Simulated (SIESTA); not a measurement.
## CdTe: 7 runs along one coordinate

System: CdTe (P6₃mc, 4 atoms in the cell).
Method: Kohn-Sham DFT of a periodic cell, PBEsol, PseudoDojo 0.4 standard, converted to PSML, no spin polarisation (SIESTA 5.4.2).

The 7 runs differ only in the geometry, by an even scaling of the cell at fixed fractional positions. The structure derives from a Materials Project entry.

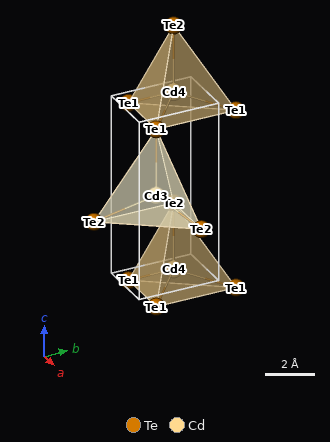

Figure 1. The structure of run 4 (polyhedral view of the cell of the calculation, seen slightly off an axis; polyhedra are completed across the faces of the cell; atoms are numbered from 1 in the order of the input). An atom can appear more than once, as a periodic image.

## Input of run 4
```
SystemName                      CdTe
SystemLabel                     CdTe
NumberOfSpecies                 2
NumberOfAtoms                   4
%block ChemicalSpeciesLabel
  1  52 Te
  2  48 Cd
%endblock ChemicalSpeciesLabel

LatticeConstant                 1.0 Ang
%block LatticeVectors
     4.6332671542     0.0000000000     0.0000000000
    -2.3166335771     4.0125270580     0.0000000000
     0.0000000000     0.0000000000     7.6024321800
%endblock LatticeVectors
AtomicCoordinatesFormat         Fractional
%block AtomicCoordinatesAndAtomicSpecies
     0.6666666667     0.3333333333     0.8746354400  1  Te
     0.3333333333     0.6666666667     0.3746354400  1  Te
     0.6666666667     0.3333333333     0.5003645600  2  Cd
     0.3333333333     0.6666666667     0.0003645600  2  Cd
%endblock AtomicCoordinatesAndAtomicSpecies

%block kgrid.MonkhorstPack
    7   0   0  0.0
    0   7   0  0.0
    0   0   4  0.0
%endblock kgrid.MonkhorstPack
XC.Functional                   GGA
XC.Authors                      PBEsol
PAO.BasisSize                   DZP
PAO.EnergyShift                 0.003 Ry
Mesh.Cutoff                     800 Ry
OccupationFunction              FD
ElectronicTemperature           0.05 eV
MaxSCFIterations                120
SCF.MustConverge                false
SCF.Mixer.Method                Pulay
SCF.Mixer.Weight                0.25
SCF.Mixer.History               8
SCF.DM.Tolerance                5.0e-05
SCF.H.Tolerance                 1.0e-03 eV
WriteForces                     true
Charge.Mulliken                 end
%block PAO.Basis
  Te 4
  n=5 0 2
    5.613 0.000
  n=5 1 2
    7.253 0.000
  n=4 2 2
    3.260 0.000
  n=5 2 1
    7.253
  Cd 5
  n=4 0 2
    2.625 0.000
  n=5 0 2
    7.504 0.000
  n=4 1 2
    2.973 0.000
  n=5 1 1
    7.504
  n=4 2 2
    4.584 0.000
%endblock PAO.Basis
```

Command:
```bash
siesta CdTe.fdf > CdTe.out 2>&1
```

Run 6 differs from it as follows:
```diff
-     4.6332671542     0.0000000000     0.0000000000
-    -2.3166335771     4.0125270580     0.0000000000
-     0.0000000000     0.0000000000     7.6024321800
+     4.6942381877     0.0000000000     0.0000000000
+    -2.3471190938     4.0653295219     0.0000000000
+     0.0000000000     0.0000000000     7.7024756551
```

## Results, with one run withheld

| run | volume per atom (Å³) | free energy per atom, from the lowest run given (meV) | pressure (GPa) | gap on the mesh (eV) |
| --- | --- | --- | --- | --- |
| 1 | 33.214 | 2.38 | 1.05 | 1.04 |
| 2 | 33.921 | 0.00 | 0.05 | 0.96 |
| 3 | 34.628 | 1.90 | −0.86 | 0.88 |
| 4 | 35.334 | 7.41 | −1.61 | 0.80 |
| 5 | 36.041 | 15.95 | −2.26 | 0.73 |
| 6 | 36.748 | ? | ? | ? |
| 7 | 37.454 | 41.19 | −3.41 | 0.59 |

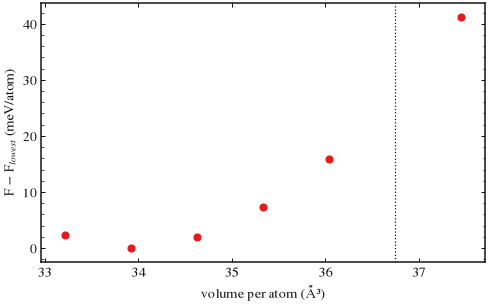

Figure 2. Free energy per atom of the runs given; the dotted line marks run 6.

What should run 6 give?

A cubic polynomial in V^(−2/3) (the Birch–Murnaghan form), fitted to the 6 runs given, misses them by at most 0.05 meV per atom. With x = V^(−2/3) − 0.09336 Å⁻², it reads F = 4.7979 − 4661.1 x + 1.1225e+06 x² + 9.4592e+06 x³ (meV per atom). At run 6 it gives 27.40 meV per atom, and the run itself gives 27.29. The slope of the fit gives a pressure −dF/dV of −2.87 GPa there, and the run prints −2.87 GPa. The fit has its minimum at 33.946 Å³ per atom, where V d²F/dV² gives 45 GPa. Cell shape and fractional positions are held, so this is the stiffness under even scaling; the relaxed bulk modulus wasn't computed. The gap on the mesh goes, without turning, from 1.04 eV in run 1 to 0.59 eV in run 7; run 6 has 0.66 eV. These are gaps of this functional on this mesh, which can miss the band edges; they aren't the measured gap.

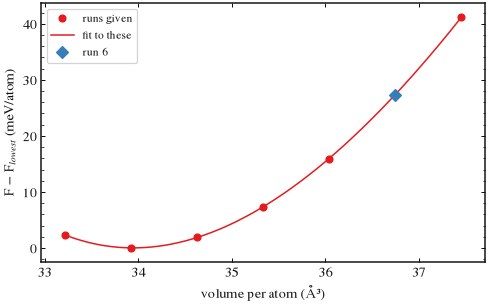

Figure 3. The fit and the withheld run.

## Some lines of the output (run 6)
```
[...]
outcell: Cell volume (Ang**3)        :    146.9912
stepf: Fermi-Dirac step function
siesta: Etot    =    -15228.968593
siesta: FreeEng =    -15228.968594
        iscf     Eharris(eV)        E_KS(eV)     FreeEng(eV)     dDmax    Ef(eV) dHmax(eV)
siesta: E_KS(eV) =           -15231.7712
siesta: E_KS - E_eggbox =    -15231.7712
siesta: Etot    =    -15231.771194
siesta: FreeEng =    -15231.771215
siesta:         Fermi =      -4.284977
siesta: Cell volume =        146.991158 Ang**3
    Orbital volume contribution        =           3.565199 eV
```

Notes: Points of doubt noted for this run: mulliken charges of long orbitals. With a small basis of atomic orbitals these values can differ much from converged plane-wave results.

Timing: 7 timed runs behind this (PBEsol single point; inputs of 4 atoms) took 52 to 57 s of wall time each (median 55 s), on one thread of Arm Neoverse V1. Launch command of the longest: `siesta < CdTe.fdf > CdTe.out 2>&1`. The hosts were shared with other jobs, which can slow a run.
